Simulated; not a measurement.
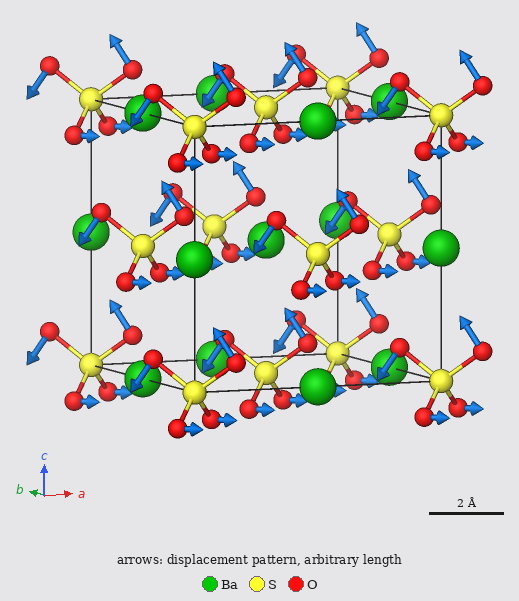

The lowest optical mode of crystalline BaSO4, space group F-43m (No. 216), at the zone centre. The blue arrows are the displacements of the atoms (eigenvector over the root of the mass), of arbitrary overall length and sign. Style: ball-and-stick. Shown: the conventional cell (4 times the calculation's cell), slightly off an axis. Lengths and directions refer to the drawn axes. Only the shorter bonds are drawn.

Theory: DFT PBEsol, scalar-relativistic, plane waves, PAW.

Input
```yaml
crystal:
  lattice:
    - [0.0, 3.6262428184, 3.6262428184]
    - [3.6262428184, 0.0, 3.6262428184]
    - [3.6262428184, 3.6262428184, 0.0]
  atoms:
    - { symbol: Ba, position: [0.5, 0.5, 0.5] }
    - { symbol: S, position: [0.0, 0.0, 0.0] }
    - { symbol: O, position: [0.1183752384, 0.1183752384, 0.1183752384] }
    - { symbol: O, position: [0.6448742849, 0.1183752384, 0.1183752384] }
    - { symbol: O, position: [0.1183752384, 0.6448742849, 0.1183752384] }
    - { symbol: O, position: [0.1183752384, 0.1183752384, 0.6448742849] }
basis:
  ecutwfc: 420
kpoints:
  mp_grid: { grid: [6, 6, 6] }
hamiltonian:
  xc: pbesol
scf:
  occupations: { method: gaussian, width: 0.05 }
output:
  eigenvalues: true
phonons:
  method: fd
  supercell: [1, 1, 1]
  amplitude: 0.02
  eigenvectors: true
  dielectric: false
```

Command:
```bash
dft run input.yaml --threads 2 --pin off --max-ram 5120MiB --backend cpu --events-out ev --progress --plain --runs-dir out
```

Frequencies are those without the non-analytic (LO–TO) term.

Q: Is the structure stable against all modes at this point?

A: No. This is the T₁ mode (triply degenerate; one member of the set is drawn) at 150i cm⁻¹, the lowest optical level, silent by symmetry (neither infrared- nor Raman-active). The Ba and S atoms stay at rest; atoms of one kind move against one another, with no net shift of their sublattice. The frequency is imaginary, so the structure is unstable against this distortion. Freezing in the drawn pattern lowers the space group from F-43m to Cm (No. 8).

The PBEsol phonon run behind this needed 33 s on 2 threads of Arm Neoverse V1, with a peak memory of 0.45 GiB. The host was shared with other jobs. The program was a development build.
